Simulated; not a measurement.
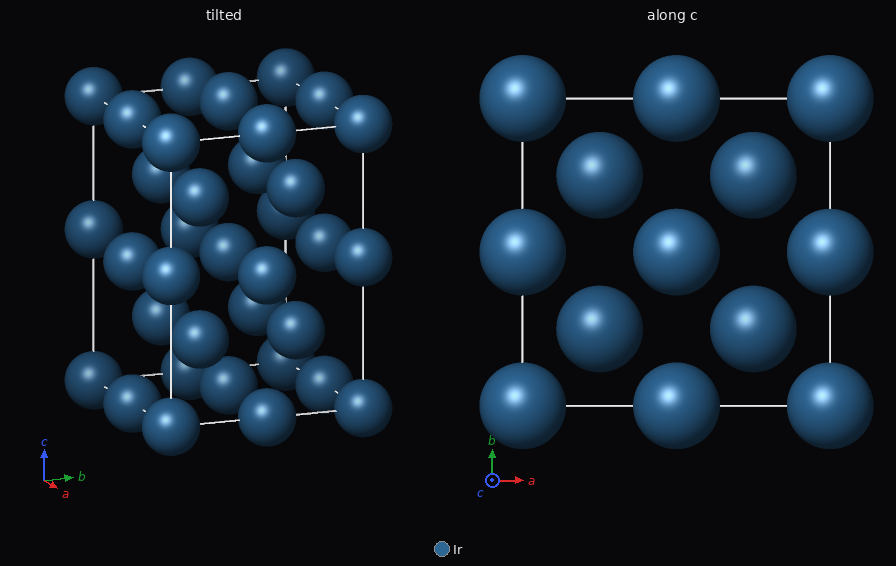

The image is a spheres-only drawing of a crystal, viewed slightly off an axis and along the c axis. Atoms at the boundary of the conventional unit cell (the box) are drawn once for each face, edge or corner they touch. Cell: a = 5.474 Å, b = 5.474 Å, c = 7.741 Å, α = 90.00°, β = 90.00°, γ = 90.00°.

The element is iridium. It is body-centred tetragonal, space group I4mm (No. 107). The cell holds 16 atoms.

The starting point was a structure as deposited in the Crystallography Open Database. The cell was then strained or its atoms displaced on purpose. The program was used for an electronic-structure calculation on it.

At this level of theory the cell isn't at rest (force components up to 3.4 eV/Å), so its distances can differ from those at equilibrium, the more so the softer the solid.

Timing: the PBE single point behind this (8 atoms in its input) took 2.1 min of wall time on one thread of Intel Xeon Platinum 8259CL (Skylake/Cascade Lake), with a peak memory of 1.6 GiB. The host was shared, and the program was a development build.
